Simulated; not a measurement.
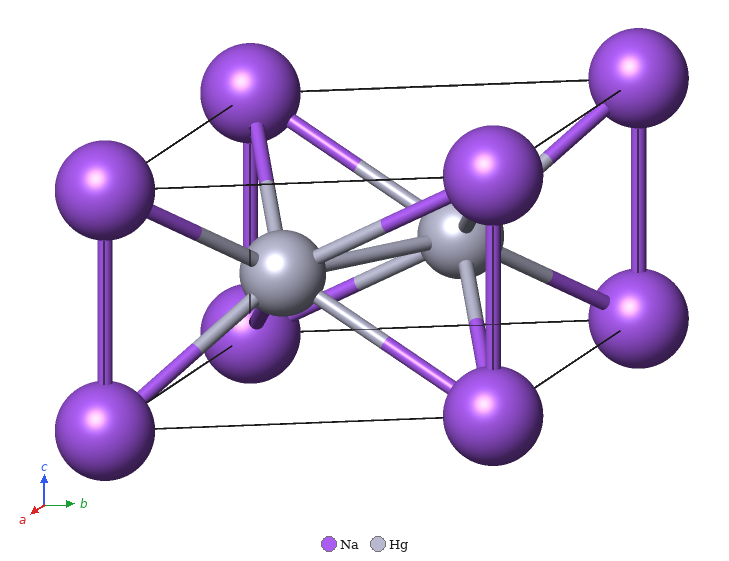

Ball-and-stick drawing of the structure, looking slightly off an axis. The conventional unit cell is drawn as a box. Cell: a = 5.09 Å, b = 5.09 Å, c = 3.24 Å, α = 90.00°, β = 90.00°, γ = 120.00°.

The cell started as a structure as deposited in the Crystallography Open Database. Earlier steps of the study may have refined or changed the cell and positions. It went into a calculation with the program.

In words:

The formula is NaHg$_{2}$. It belongs to space group P6/mmm (No. 191) and has a primitive hexagonal lattice. Prototype: AlB₂ type. The cell comprises 1 formula unit: 1 Na, 2 Hg. The numbers of neighbours within bonding distance are Na 14 and Hg 9.

Method: DFT r2SCAN, scalar-relativistic, plane waves, PAW; E_cut = 500 eV, k-point mesh 12×12×14, Gaussian smearing of 0.1 eV, no spin polarisation.

Classify it as metallic or gapped, with the value.

No gap: in this calculation bands cross the Fermi level.

State the Bader charges by element.

Na +0.81 e; Hg -0.41 e.

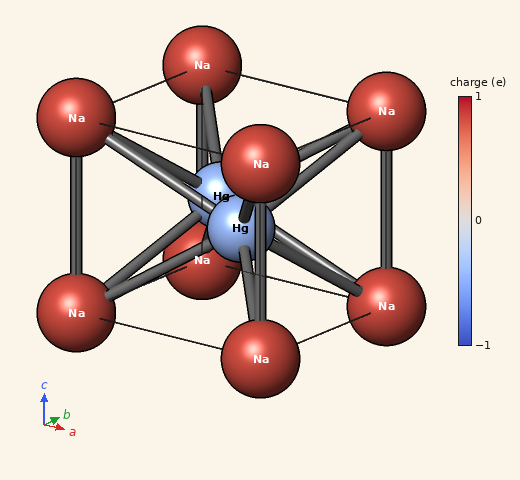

The atoms coloured by those charges. The run's cell of 3 atoms is drawn.

Is the structure relaxed at this level of theory?

Yes. All forces vanish to within 0.01 eV/Å. The pressure is 0.0 GPa, close to zero.

A run of the r2SCAN single point behind this (3 atoms in its input) took 2.3 min of wall time on one thread of Arm Neoverse V1, with a peak memory of 0.99 GiB. The command was `dft run input.yaml --threads 1 --pin off --max-ram 2560MiB --backend cpu --events-out ev --progress --plain --runs-dir out`. The host was shared, so the time is rough. The program was a development build.
